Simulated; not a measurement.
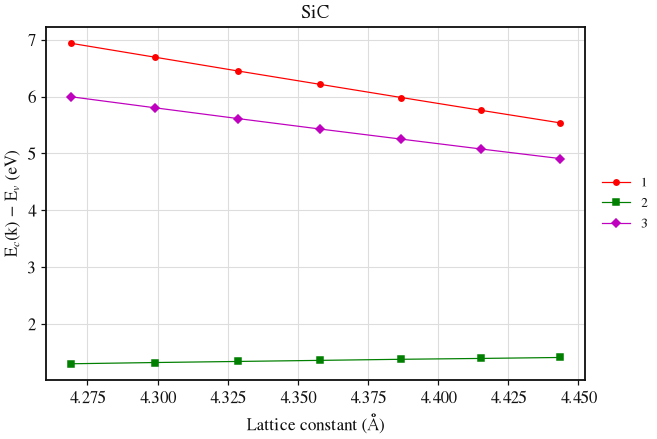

Lowest conduction level at each named k point, counted from the valence-band top at Γ. The curves are numbered.

System: zincblende SiC, space group F-43m, 2 atoms in the primitive cell. The cell is scaled uniformly. Method: PBE, built-in PAW, no spin polarisation, no spin-orbit coupling, 10×10×10 k mesh, 420 eV cutoff, Fermi-Dirac smearing of 0.05 eV.

### Which curve belongs to which k point: L, X and Γ?

1 is Γ; 2 is X; 3 is L. X rises by 0.11 eV, L falls by 1.09 eV and Γ falls by 1.40 eV.

### Which of these conduction levels is lowest, and does that change?

The lowest is the one at X, over the whole range, so among these points the gap stays indirect.

LDA, GGA and most meta-GGA functionals understate gaps.

Time and hardware: 7 timed runs behind this (inputs of 2 atoms) took 0.72 to 1.2 s of wall time each (median 0.89 s), on 1 to 2 threads of Arm Neoverse V2 or Intel Xeon at 2.3 GHz. The hosts were shared, and the program was a development build.
